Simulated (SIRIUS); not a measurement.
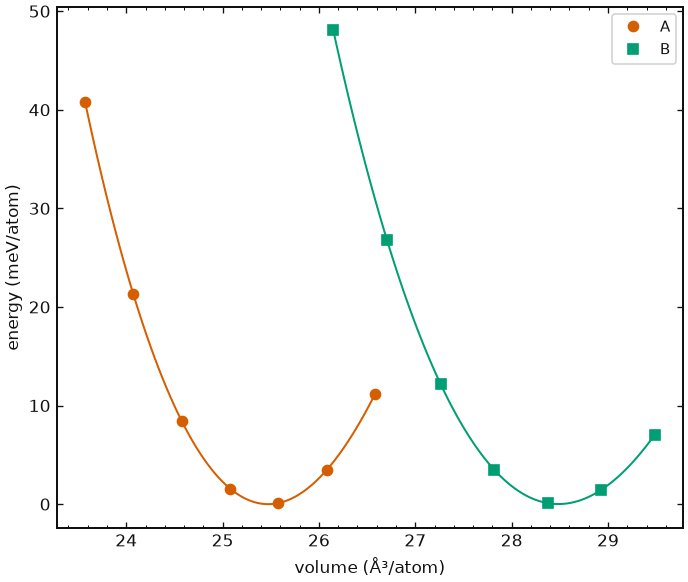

The figure compares two calculations of the energy against volume, each curve from its own zero. The first is for LaS, space group Fm-3m (No. 225).

The cell holds 2 atoms.

Method: all-electron LAPW DFT, no spin polarisation; energies at scaled volumes of the given cell, shape and fractions fixed, counted from the fit's minimum, third-order Birch-Murnaghan fit (SIRIUS 7.12.0). Level: PBE.

```
         setting                                                              value
          k mesh                                                              8×8×8
     occupations                                                        Fermi–Dirac
  smearing width                                                            0.05 eV
      potentials                                               all electron FP LAPW
program settings  basis apw+lo standard, gk cutoff 3.51 1/bohr, pw cutoff 20 1/bohr
```

In the second, S is replaced by Se on all its sites, which gives LaSe in the same structure.

Question: Which of A and B is the second calculation, and what did the change do?

Answer: B. The equilibrium volume rises from 25.47 to 28.48 Å³/atom (+12 %) and the bulk modulus falls from 80.1 to 68.5 GPa (−14 %).

V0 and the bulk modulus come from third-order Birch–Murnaghan fits.

Of two timed runs behind this (PBE equation of state; inputs of 2 atoms), the shorter took 13 min of wall time and the longer 16 min, on one thread of Arm Neoverse N1. The hosts were shared with other jobs, which can slow a run.
